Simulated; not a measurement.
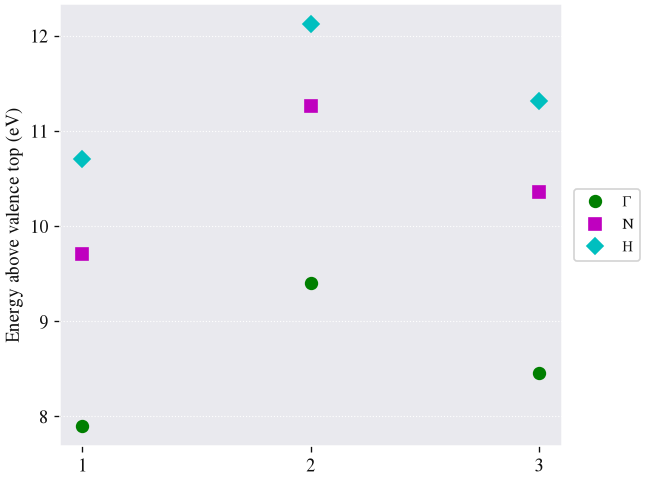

Lowest conduction level at each named k point, counted from the valence-band top at Γ, by several methods on one cell of H₄C, space group I-42m (No. 121), 5 atoms in the primitive cell, relaxed with r2SCAN+rVV10, then under +3.45 % uniaxial x strain; a = 4.505 Å, c = 4.661 Å (tetragonal axes). All runs are without spin-orbit coupling and carry no moments. Points keep the names that they have in the unstrained cell. The names follow the standardised cell of this lattice; in reduced coordinates of the cell that was run, N is (0, 0, 0.5) and H is (0.5, −0.5, 0.5).

**Which column is which method? They are r2SCAN, PBE and HSE06.**

1 is PBE; 2 is HSE06; 3 is r2SCAN.

| method | program | Γ (eV) | N (eV) | H (eV) |
| --- | --- | --- | --- | --- |
| PBE | unnamed code | 7.90 | 9.71 | 10.70 |
| r2SCAN | unnamed code | 8.46 | 10.36 | 11.31 |
| HSE06 | unnamed code | 9.40 | 11.26 | 12.12 |

**Does HSE06 shift these levels rigidly from PBE?**

The shifts are +1.50 eV at Γ, +1.55 eV at N and +1.42 eV at H, and at points that aren't plotted +1.60 eV (P): over the named points that both runs hold, a spread of 0.18 eV on a mean of 1.52 eV, so one shift describes them well.

Settings. PBE: built-in PAW set, 8×8×8 k mesh, 420 eV cutoff, Fermi-Dirac smearing of 0.02 eV. r2SCAN: built-in PAW set, 8×8×8 k mesh, 500 eV cutoff, fixed occupations. HSE06: built-in PAW set, 4×4×4 k mesh, 420 eV cutoff, fixed occupations.

The cell comes from a database of computed structures, and whether it is the stable form of this composition wasn't checked. LDA, GGA and most meta-GGA functionals understate gaps. r2SCAN and HSE06: the PAW data sets were made with another functional. HSE06: the k mesh is coarse, so the values aren't converged, least of all with exact exchange. The names follow the standardised cell of this lattice; in reduced coordinates of the cell that was run, P is (0.25, 0.25, 0.25).

Wall times with 5 atoms in the input: PBE single point, 1.1 s; r2SCAN single point, 2.1 s; HSE06 single point, 6.6 s. They ran on 4 threads of Arm Neoverse V1. Launch command: `dft run input.yaml --threads 4 --pin off --max-ram 4608MiB --backend cpu --events-out ev --progress --plain --runs-dir out`. Each time covers all that its run computed. The hosts were shared, so the times are rough. The program was a development build.
